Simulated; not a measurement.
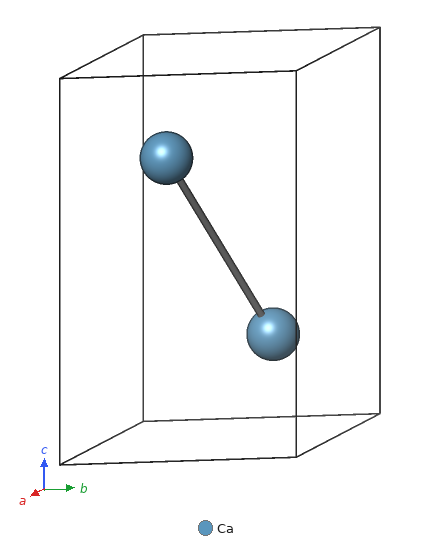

Crystal structure, ball-and-stick style, seen slightly off an axis. Thin lines show the conventional unit cell, with boundary atoms drawn in all their periodic places.

Cell constants: a = 3.94 Å, b = 3.94 Å, c = 6.46 Å, α = 90.00°, β = 90.00°, γ = 120.00°.

> How many atoms belong to the cell?

2 (calcium), counting shared atoms by their share.

> Which of the 230 space groups is it?

P6_3/mmc (No. 194), with Ca on 2c.

> To which structure type does it belong?

Hexagonal close-packed (Mg type).

> Describe the bonded network.

The bonds build a three-dimensional framework.

The structure comes from a structure as deposited in the Crystallography Open Database, with elements exchanged, so it need not be a known form of the compound. It was relaxed with DFT r2SCAN, scalar-relativistic, plane waves, PAW.

The r2SCAN cell relaxation behind this (2 atoms in its input) took 73 s (wall time) on one thread of Arm Neoverse V2, with a peak memory of 0.58 GiB. The host was shared, so the time is rough. The program was a development build.
